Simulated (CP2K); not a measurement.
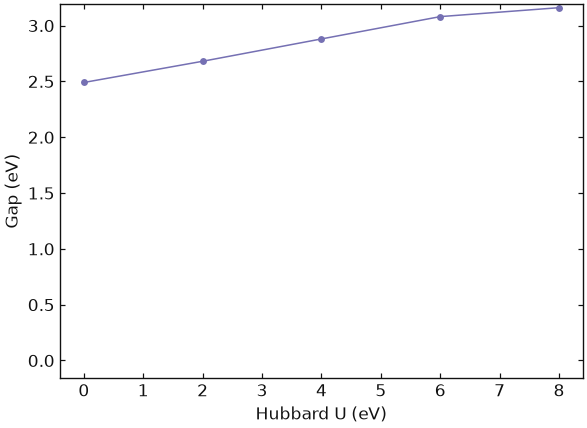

Band gap on the k mesh against U.

System: TiO₂, space group Cmcm (No. 63), 12 atoms in the primitive cell; a = 5.02 Å, b = 5.02 Å, c = 10.24 Å, α = 90.00°, β = 90.00°, γ = 145.83°. A Hubbard U on Ti d is varied. Method: LDA, GTH_POTENTIALS Ti GTH-PADE-q12, O GTH-PADE-q6; DZVP-MOLOPT-SR-GTH basis, no spin polarisation, no spin-orbit coupling, 7×7×2 k mesh in the self-consistent step, Fermi-Dirac smearing of 0.05 eV (CP2K).

> What does U do to the gap?

The gap goes from 2.49 eV at U = 0 eV to 3.16 eV at U = 8 eV. For each eV of U it grows by 0.09 eV at first and by 0.04 eV at the end.

```csv
U (eV),gap (eV)
0,2.49
2,2.68
4,2.88
6,3.08
8,3.16
```

An odd mesh through Γ misses points on the zone boundary, where band edges often lie. The basis of atomic orbitals isn't converged, which shifts gaps and empty levels. The usual form of TiO2 is rutile or anatase. LDA, GGA and most meta-GGA functionals understate gaps. The size of a U depends on the program's projectors, so values don't carry over to other programs.

Run times: 5 timed runs behind this (inputs of 12 atoms) needed 2 to 2.5 min of wall time each (median 2.4 min), on one thread of Arm Neoverse V2. Launch command: `OMP_NUM_THREADS=1 cp2k.psmp -i tio2_pdos.inp -o tio2_pdos.out`. The hosts were shared with other jobs, which can slow a run.
